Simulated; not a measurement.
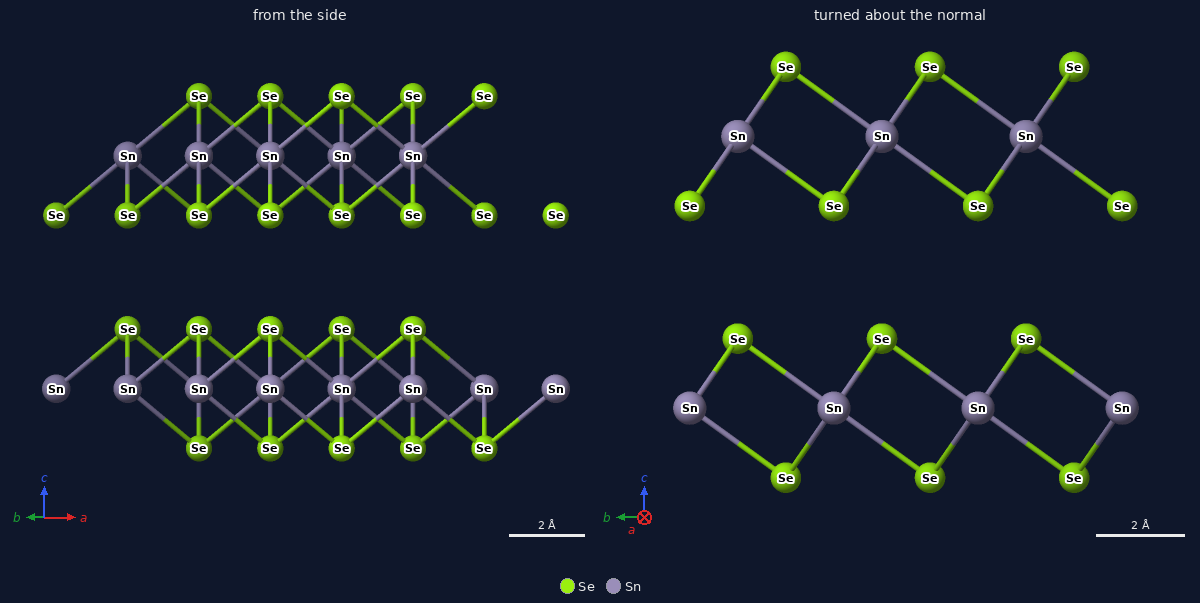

A ball-and-stick picture of a periodic slab, seen from the side and turned about the normal. The surface normal points up in side views; the vacuum is left out. 2×3 cells are drawn in the plane, with atoms at the edges repeated.

The cell holds 2 Sn, 4 Se.

Question: What is exposed at the top and at the bottom?

Answer: The top face ends in Se, the bottom face in Se. The two faces are alike.

Question: What is its extent along the surface normal?

Answer: About 9 Å from the lowest to the highest atom.

Question: What is the stacking of atomic planes, top to bottom?

Answer: Six planes: Se / Sn / Se / Se / Sn / Se.

The starting point was a structure based on an entry of the Crystallography Open Database, from which a slab or single sheet was cut. The atoms were relaxed in a fixed cell with DFT PBE+D3(BJ), scalar-relativistic, plane waves, PAW.

Run time: the PBE+D3(BJ) relaxation behind this (6 atoms in its input) took 3.2 min on 2 threads of Arm Neoverse V2, with a peak memory of 1.2 GiB. The host was shared with other jobs. The program was a development build.
